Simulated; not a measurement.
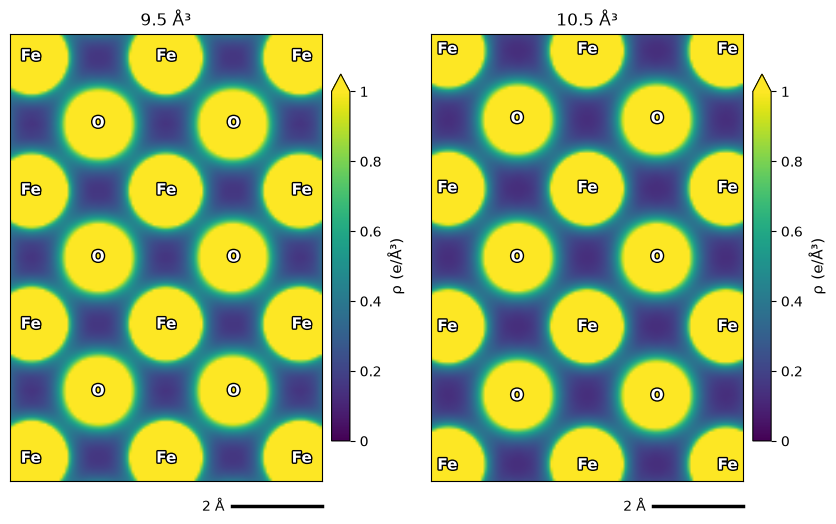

FeO. The valence electron density of cells scaled evenly to different volumes (given per atom above each panel), on the (110) plane of each (indices in the axes of the cell below), at one length scale and on one colour scale.

Spin-polarised.

These are results of an electronic-structure code, Kohn-Sham DFT of a periodic cell, LDA, built-in PAW, not measurements.

The largest cell:

```yaml
crystal:
  lattice:
    - [1.53881, 0.88843, 2.55273]
    - [-1.53881, 0.88843, 2.55273]
    - [0.00000, -1.77686, 2.55273]
  atoms:
    - { symbol: Fe, position: [0.00000, 0.00000, 0.00000] }
    - { symbol: O, position: [0.50000, 0.50000, 0.50000] }
```

| volume (Å³/atom) | Fe–O contact in the plane (Å) | ρ at its midpoint (e/Å³) | pressure (GPa) | largest moment (μB) | 
| --- | --- | --- | --- | --- |
| 9.46 | 2.115 | 0.454 | −6.2 | 3.36 | 
| 10.27 | 2.174 | ? | ? | ? | 
| 10.47 | 2.188 | 0.386 | −21.9 | 3.44 | 

### What values belong in the row with question marks?

Over the known rows ln ρ falls by 2.22 per Å of Fe–O distance (the line through the two), which gives 0.398 e/Å³ at 2.174 Å; the calculation gives 0.398 e/Å³. For the pressure, a straight line in volume between the neighbouring rows gives −18.8 GPa; the calculation gives −19.3, lower because pressure rises ever faster on compression. For the largest moment, a straight line in volume between the neighbouring rows gives 3.42 μB; the calculation gives 3.43.

Timing: 3 timed runs behind this (LDA single point; inputs of 2 atoms) took 4.8 to 6.4 s of wall time each, on one thread of Intel Xeon at 2.3 GHz. Launch command: `dft run input.yaml --threads 1 --pin off --max-ram 3584MiB --backend cpu --events-out ev --progress --plain --runs-dir out`. The hosts were shared with other jobs. The program was a development build.
